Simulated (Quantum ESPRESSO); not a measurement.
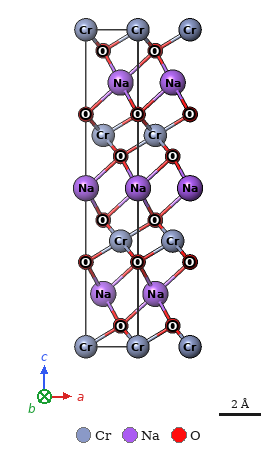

Starting structure of crystalline NaCrO$_{2}$ (set up in R-3m). Style: ball-and-stick. Shown: the conventional cell (3 times the calculation's cell), repeated 2 × 1 × 1 with one cell outlined, along the b axis. Lengths and directions refer to the drawn axes.

The run lets cell and atoms move.

Computed with Quantum ESPRESSO 7.5, Kohn-Sham DFT of a periodic cell, PBEsol with D3(BJ), PseudoDojo 0.4.1 SR PBEsol standard.

The input:
```
&CONTROL
  calculation = 'vc-relax'
  prefix = 'pwscf'
  outdir = './tmp'
  pseudo_dir = './pseudo'
  tprnfor = .true.
  tstress = .true.
  disk_io = 'low'
  nstep = 40
  forc_conv_thr = 0.0004
  etot_conv_thr = 1d-05
/
&SYSTEM
  ibrav = 0
  nat = 4
  ntyp = 3
  ecutwfc = 94
  nbnd = 28
  occupations = 'smearing'
  smearing = 'fd'
  degauss = 0.00367493
  nspin = 2
  starting_magnetization(1) = 0.2143
  starting_magnetization(2) = 0
  starting_magnetization(3) = 0
  vdw_corr = 'grimme-d3'
  dftd3_version = 4
/
&ELECTRONS
  conv_thr = 8d-10
  electron_maxstep = 120
  mixing_beta = 0.3
/
&IONS
  ion_dynamics = 'bfgs'
/
&CELL
  cell_dynamics = 'bfgs'
  press = 0
  press_conv_thr = 0.3
/
ATOMIC_SPECIES
Cr    51.9961 Cr.upf
Na    22.9898 Na.upf
O     15.9990 O.upf
CELL_PARAMETERS bohr
   2.8259005883    1.6315344654    9.9288296768
  -2.8259005883    1.6315344654    9.9288296768
   0.0000000000   -3.2630689306    9.9288296768
ATOMIC_POSITIONS bohr
Cr     0.0000000000    0.0000000000    0.0000000000
Na     0.0000000000    0.0000000001   14.8932445152
O      0.0000000000    0.0000000001   21.8276499672
O      0.0000000000    0.0000000001    7.9588390632
K_POINTS automatic
6 6 6 0 0 0
```

Run as
```bash
OMP_NUM_THREADS=1 pw.x -in pw.in > pw.out
```

**Predict the outcome.**

The largest moves relative to the cell, 0.008 Å, are those of O atoms. Cr and Na stay in place. Cell: a = b 2.991 → 2.967 Å (−0.8 %), c 15.762 → 15.606 Å (−1.0 %). Volume −2.5 %. Near-neighbour distances that change, for instance: Na–Na 2.991 → 2.967 Å, Cr–O 2.017 → 1.996 Å, Na–O 2.344 → 2.328 Å. The space group stays R-3m (No. 166). After 4 geometry steps the energy has fallen by 4.6 meV per atom. The largest force component goes from 0.35 to 0.0038 eV/Å. The pressure goes from −4.77 to 0.01 GPa.

The end point in the same view:

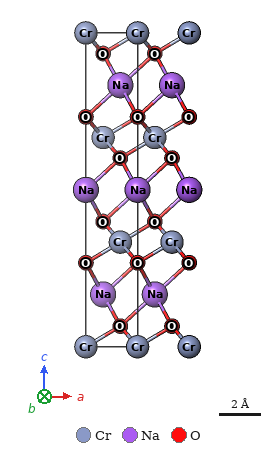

Limits of the set-up: only the magnetic order of this start and cell was tried (total moment 3.0 μB per cell).

The PBEsol+D3(BJ) cell relaxation behind this (4 atoms in its input) needed 21 min of wall time on one thread of AMD EPYC 7B13 (Zen 3). The host was shared with other jobs, which can slow a run.
